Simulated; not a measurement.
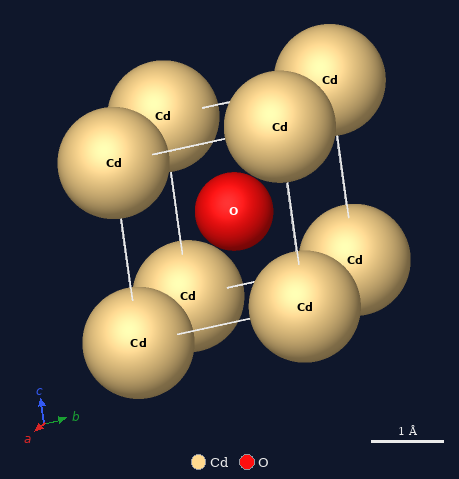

Shown here is a spheres-only view of the crystal, taken slightly off an axis. The edges of the simulation cell are marked.

```yaml
crystal:
  lattice:
    - [0.00000, 2.35912, 2.35912]
    - [2.35912, 0.00000, 2.35912]
    - [2.35912, 2.35912, 0.00000]
  atoms:
    - { symbol: Cd, position: [0.00000, 0.00000, 0.00000] }
    - { symbol: O, position: [0.50000, 0.50000, 0.50000] }
```

Setup: DFT, PAW plane waves, PBE; 420 eV cutoff, k-point mesh 12×12×12, Fermi-Dirac smearing of 0.1 eV, no spin polarisation.

Predict the Bader charges.

Cd +1.17 e; O -1.17 e.

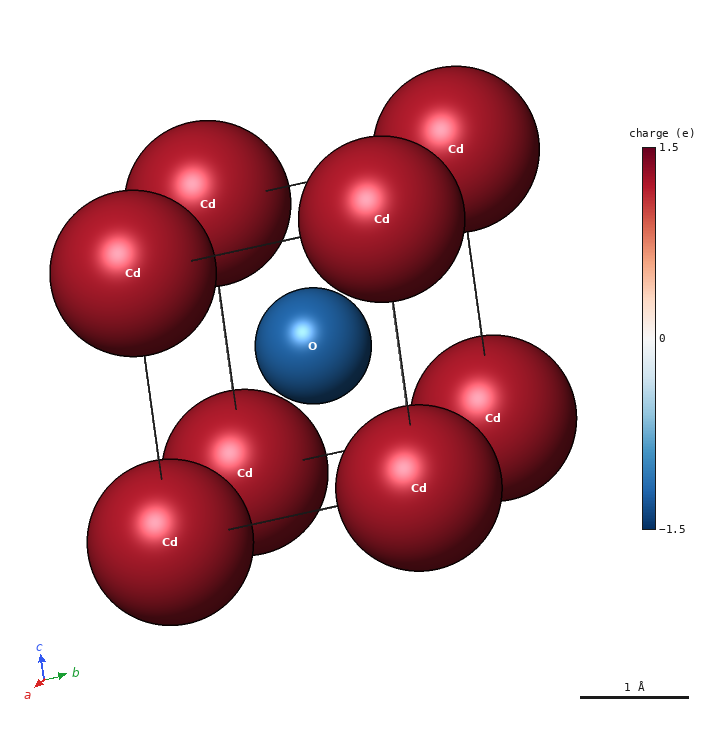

The atoms coloured by those charges.

Where the cell comes from: a structure as deposited in the Crystallography Open Database, scaled to 101.5 % of the listed volume. No relaxation was applied. A calculation with the program used it as input.

At this level of theory the cell isn't at rest (compressed, at 4 GPa), so its distances can differ from those at equilibrium, the more so the softer the solid.

Cost: the run behind this (2 atoms in its input) took 15 s of wall time on one thread (processor not recorded). The program was a development build.
